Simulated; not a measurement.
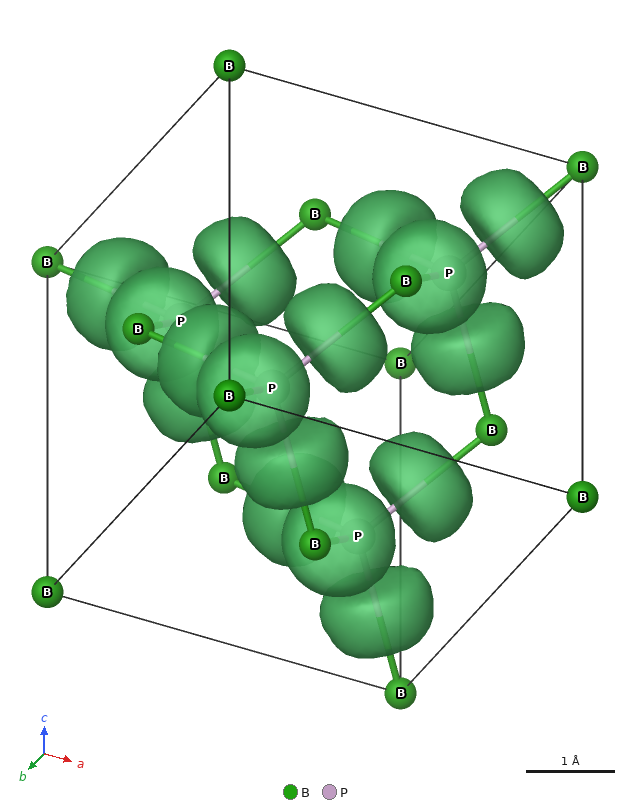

Figure. BP. Isosurface of the ELF at 0.75 (green), seen at an oblique angle. Only the valence region is drawn (cores and ρ < 0.01 e/Å³ removed). Sticks mark near contacts.

Space group F-43m.

All numbers below come from DFT r2SCAN, scalar-relativistic, plane waves, PAW.

In a PAW calculation such maps are meaningful between the atoms, not at the nuclei.

```cif
data_structure
_symmetry_space_group_name_H-M 'P 1'
_symmetry_Int_Tables_number 1
_cell_length_a 4.5380
_cell_length_b 4.5380
_cell_length_c 4.5380
_cell_angle_alpha 90.000
_cell_angle_beta 90.000
_cell_angle_gamma 90.000
_cell_volume 93.45
loop_
_atom_site_label
_atom_site_type_symbol
_atom_site_fract_x
_atom_site_fract_y
_atom_site_fract_z
_atom_site_occupancy
B1 B 0.50000 0.50000 0.00000 1
B2 B 0.00000 0.50000 0.50000 1
B3 B 0.00000 0.00000 0.00000 1
B4 B 0.50000 0.00000 0.50000 1
P1 P 0.75000 0.75000 0.25000 1
P2 P 0.25000 0.75000 0.75000 1
P3 P 0.25000 0.25000 0.25000 1
P4 P 0.75000 0.25000 0.75000 1
```

Question: What do the ELF domains correspond to?

Answer: At this value the surface marks out 16 regions between bonded B–P atoms (shared pairs), counted in one cell of 8 atoms. Any copies at cell faces, edges or corners count once.

Values along some short contacts:
B–P (1.97 Å): the ELF peaks at about 0.95 between the atoms, as expected for localised, covalent bonding.

Question: Does the calculation make it a metal, or give it a gap?

Answer: It is gapped, with a Kohn–Sham gap of 1.4 eV on the k-point mesh, an upper bound to the gap of this method.

Run time: a run of the r2SCAN single point behind this (2 atoms in its input) took 2.9 s on one thread of AMD EPYC 7R43 (Zen 3), with a peak memory of 0.39 GiB. The command was `dft run input.yaml --threads 1 --pin off --max-ram 2560MiB --backend cpu --events-out ev --progress --plain --runs-dir out`. The host was shared, so the time is rough. The program was a development build.
